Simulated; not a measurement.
MgO

```
Mg O
1.0
     2.13515    2.13515    0.00000
     2.13515   -2.13515    0.00000
     0.00000    0.00000   -4.27030
Mg O
2 2
Direct
  0.50000 0.50000 0.50000
  0.00000 0.00000 0.00000
  0.50000 0.50000 0.97951
  0.00000 0.00000 0.47951
```

Space group I4mm; changed on purpose from its base cell (all O atoms moved +0.087 Å, as atom 2 along Cartesian [0 0 1]); not relaxed (largest force 0.4 eV/Å).

The calculation used DFT PBE, scalar-relativistic, plane waves, PAW.

In a PAW calculation such maps are meaningful between the atoms, not at the nuclei.

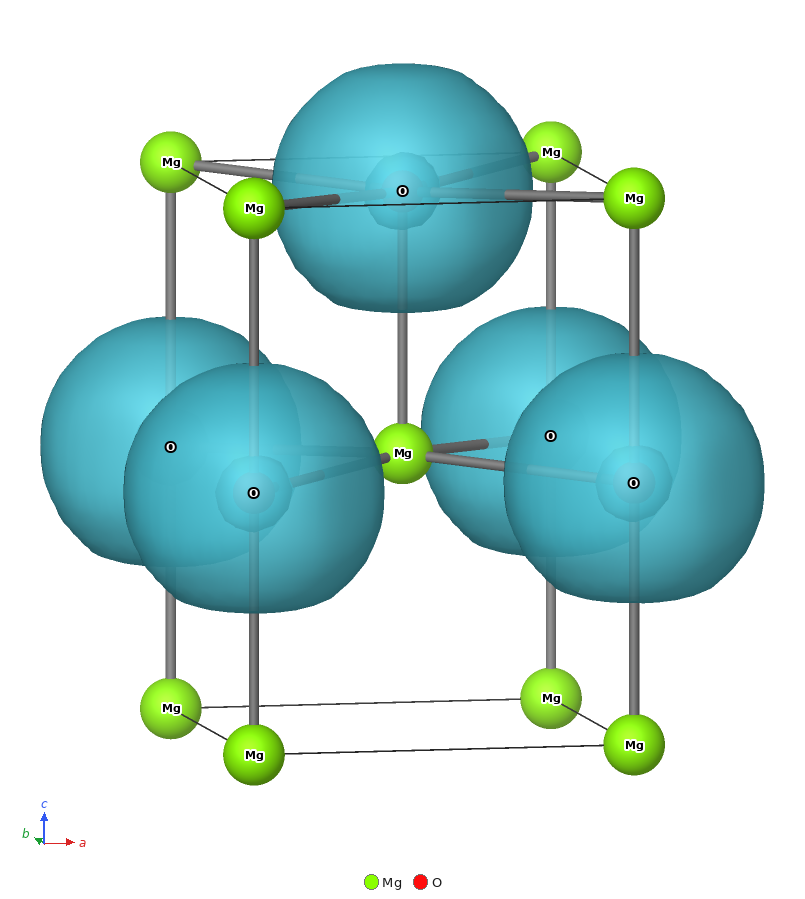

Figure 1. Isosurface of the electron localisation function at 0.6 (cyan), seen slightly off an axis. Only the valence region is drawn (cores and ρ < 0.01 e/Å³ removed). Sticks mark near contacts.

**Identify the bonds, lone pairs and shells in this picture.**

At this value the surface marks out two regions wrapped around O (the valence shell of each), counted in one cell of 4 atoms. Regions shared between cells count once. Profiles from the grid: Mg–O (2.05 Å): the ELF peaks at about 0.85 in the valence shell of O, 0.6 Å from its nucleus, and is about 0.35 at the midpoint: a closed-shell, largely ionic contact. Mg–O (2.14 Å): the ELF peaks at about 0.85 in the valence shell of O, 0.6 Å from its nucleus, and is about 0.35 at the midpoint; an ionic contact with no shared pair.

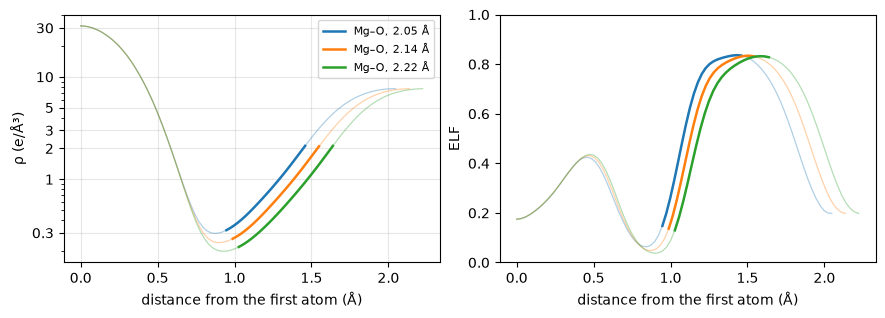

Figure 2. Valence pseudo-density and electron localisation function along straight lines between neighbouring atoms. Thin, pale parts lie inside the atomic spheres.

**What can be read from the curves?**

Mg–O (2.05 Å): ρ is about 0.38 e/Å³ halfway; the ELF peaks at about 0.85 in the valence shell of O, 0.6 Å from its nucleus, and is about 0.35 at the midpoint: a largely ionic contact.
Mg–O (2.14 Å): the density is about 0.31 e/Å³ at the midpoint; the ELF peaks at about 0.85 in the valence shell of O, 0.6 Å from its nucleus, and is about 0.35 at the midpoint (a closed-shell, largely ionic contact).
Mg–O (2.22 Å): ρ at the midpoint is about 0.26 e/Å³; the ELF peaks at about 0.85 in the valence shell of O, 0.6 Å from its nucleus, and is about 0.30 at the midpoint; an ionic contact with no shared pair.

**Metal or insulator at this level of theory?**

It is gapped, with a Kohn–Sham gap of 4.4 eV at the computed k-points (the band edges may lie off the mesh, which would make the gap smaller).

Cost: the PBE single point behind this (2 atoms in its input) took 1.5 s (wall time) on one thread of Intel Xeon 6975P-C (Granite Rapids), with a peak memory of 0.36 GiB. Command: `dft run input.yaml --threads 1 --pin off --max-ram 2560MiB --backend cpu --events-out ev --progress --plain --runs-dir out`. The host was shared, and the program was a development build.
